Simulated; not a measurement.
System: Ti₄Al₁₂H (slab).

```
CELL_PARAMETERS angstrom
7.86654 0.00000 0.00000
0.00000 8.01549 0.00000
0.00000 0.00000 25.07474
ATOMIC_POSITIONS crystal
Al 0.25000 0.00000 0.33899
Al 0.25000 0.50000 0.33899
Al 0.75000 0.00000 0.33899
Al 0.75000 0.50000 0.33899
Al 0.50000 0.25000 0.33899
Al 0.50000 0.75000 0.33899
Al 0.00000 0.25000 0.33899
Al 0.00000 0.75000 0.33899
Ti 0.50000 0.00000 0.41458
Ti 0.50000 0.50000 0.41458
Ti 0.00000 0.00000 0.41458
Ti 0.00000 0.50000 0.41458
Al 0.75000 0.25000 0.42277
Al 0.75000 0.75000 0.42277
Al 0.25000 0.25000 0.42277
Al 0.25000 0.75000 0.42277
Al 0.50002 0.25001 0.49870
Al 0.50003 0.75001 0.49868
Al 0.00002 0.25002 0.49870
Al 0.00001 0.75000 0.49869
Ti 0.75002 0.00000 0.50536
Ti 0.75003 0.50001 0.50536
Ti 0.25002 0.00001 0.50537
Ti 0.25002 0.50002 0.50539
Al 0.50005 0.99998 0.58274
Al 0.50007 0.50001 0.58273
Al 0.00001 0.99998 0.58275
Al 0.00000 0.50006 0.58276
Al 0.75004 0.25001 0.58283
Al 0.74994 0.75001 0.58285
Al 0.25001 0.25002 0.58284
Al 0.25003 0.75003 0.58279
H 0.20350 0.67578 0.73577
H 0.28072 0.65630 0.75219
```

Computed without spin polarisation.

Theory: DFT PBE, scalar-relativistic, plane waves, PAW.

> What can the converged valence pseudo-density and electron localisation function tell about the bonding?

Ti–Al (2.76 Å): the density is about 0.22 e/Å³ at the midpoint; the ELF is about 0.35 at the midpoint.

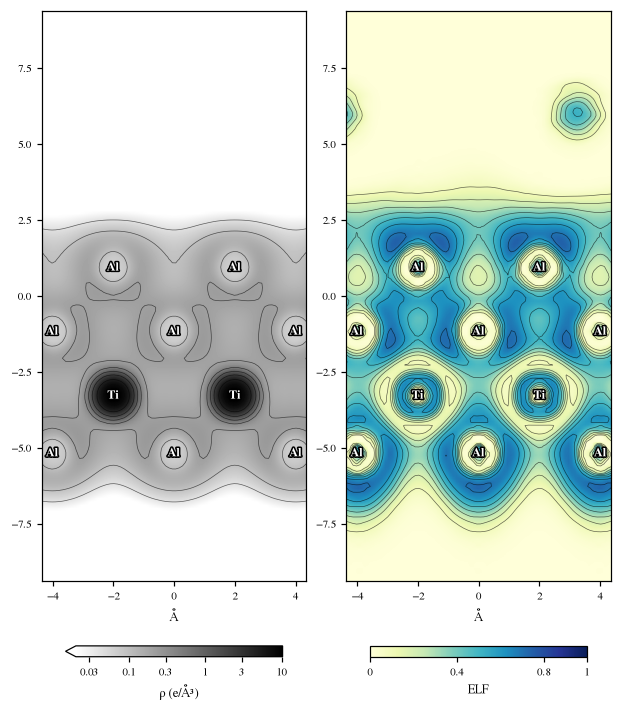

Computed valence pseudo-density and electron localisation function on the (100) plane of the calculation cell, a cut from vacuum to vacuum, in this order. 

In a PAW calculation such maps are meaningful between the atoms, not at the nuclei.

Time and hardware: the PBE relaxation behind this (34 atoms in its input) took 12 min of wall time on 4 threads of Intel Xeon 6975P-C (Granite Rapids), with a peak memory of 4.2 GiB. The command was `dft run input.yaml --threads 4 --pin off --max-ram 10240MiB --backend cpu --events-out ev --progress --plain --runs-dir out`. The host was shared with other jobs. The program was a development build.
